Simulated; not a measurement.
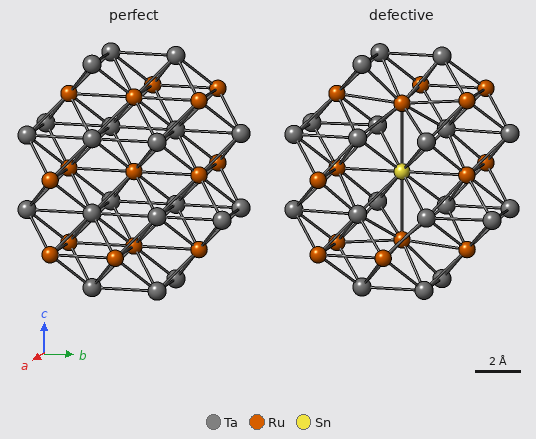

Left: perfect TaRu. Right: the same region with one point defect, after relaxing the atoms in a supercell of 32 sites. The picture is a ball-and-stick view of the atoms within 6.0 Å of one point, in a slice 5.0 Å thick across the line of sight, seen slightly off an axis.

These are results of DFT PBE, scalar-relativistic, plane waves, PAW, not measurements. Settings: plane-wave cutoff 420 eV; k-point mesh 4 × 4 × 4; occupations gaussian; smearing width 0.1 eV; no spin polarisation. The cell is small and the k-mesh coarse, so the numbers are rough. The axes drawn are those of the host's conventional cell.

Question: What kind of defect was made?

Answer: A ruthenium atom is replaced by tin.

The charge state of the cell is 0.

Question: How does the lattice respond?

Answer: In the host the Ru atom has 8 Ta at 2.76 Å, 4 Ru at 3.06 Å; the Sn atom ends with 8 Ta at 2.88 Å, 6 Ru at 3.05 to 3.14 Å. Of the host's atoms, a ruthenium atom moves furthest from its site, by 0.29 Å. Relaxing the atoms from the host's sites lowers the energy by 0.83 eV. At a tolerance of 0.02 Å the relaxed supercell has space group I4/mmm.

Wall times with 32 atoms in the input, where recorded: PBE single point, 73 s; PBE relaxation, 12 min. They ran on 4 threads of Arm Neoverse N1. Each time covers all that its run computed. The machines were shared with other jobs. The program was a development build.
